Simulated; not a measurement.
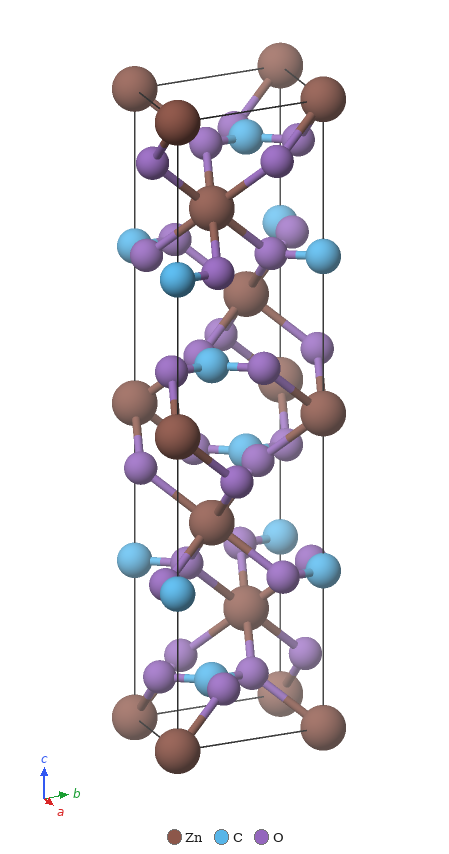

A ball-and-stick picture of a crystal structure, seen slightly off an axis. The parallelepiped is the conventional unit cell. Cell: a = 4.65 Å, b = 4.65 Å, c = 15.01 Å, α = 90.00°, β = 90.00°, γ = 120.00°.

About the cell: it is a structure as deposited in the Crystallography Open Database, scaled to 99.7 % of the listed volume, and it is unrelaxed. It went into a calculation with the program.

Question: Describe the arrangement of the atoms.

Answer: Formula: ZnCO3. Space group R-3c (No. 167), lattice rhombohedral (trigonal R). Cell content 6 Zn, 6 C, 18 O; Z = 6. Each Zn has six O in an octahedral arrangement at about 2.1 Å. C is linked to three O in a trigonal planar arrangement at about 1.3 Å. The O atoms are each bonded to two Zn and one C in a distorted trigonal planar arrangement (about 2.1 Å to Zn, 1.3 Å to C). The bonds build a three-dimensional framework.

Method used: unnamed code, DFT, PAW plane waves, r2SCAN. It ran with a basis cut at 500 eV, k-points about 0.23 Å⁻¹ apart, cold smearing of 0.087 eV, no spin polarisation.

Question: Predict the gap.

Answer: An insulator at this level, with a gap of 4.43 eV on the k-mesh.

Question: State the Bader charges by element.

Answer: Zn +1.46 e; C +2.38 e; O -1.28 e.

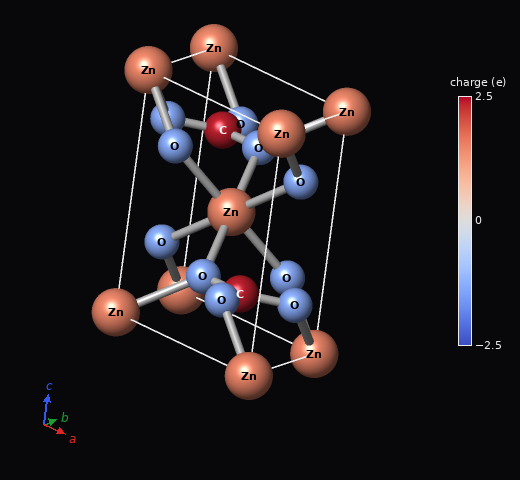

The atoms coloured by those charges. The run's cell of 10 atoms is drawn, so axes and origin can differ from the first picture.

Question: Is the structure in equilibrium?

Answer: No. The largest force is 0.03 eV/Å, on O. The pressure is -0.1 GPa, close to zero. The stress isn't hydrostatic: its largest component is 0.5 GPa in size.

Cost: the run behind this (10 atoms in its input) needed 3.1 min of wall time on one thread (processor not recorded). The program was a development build.
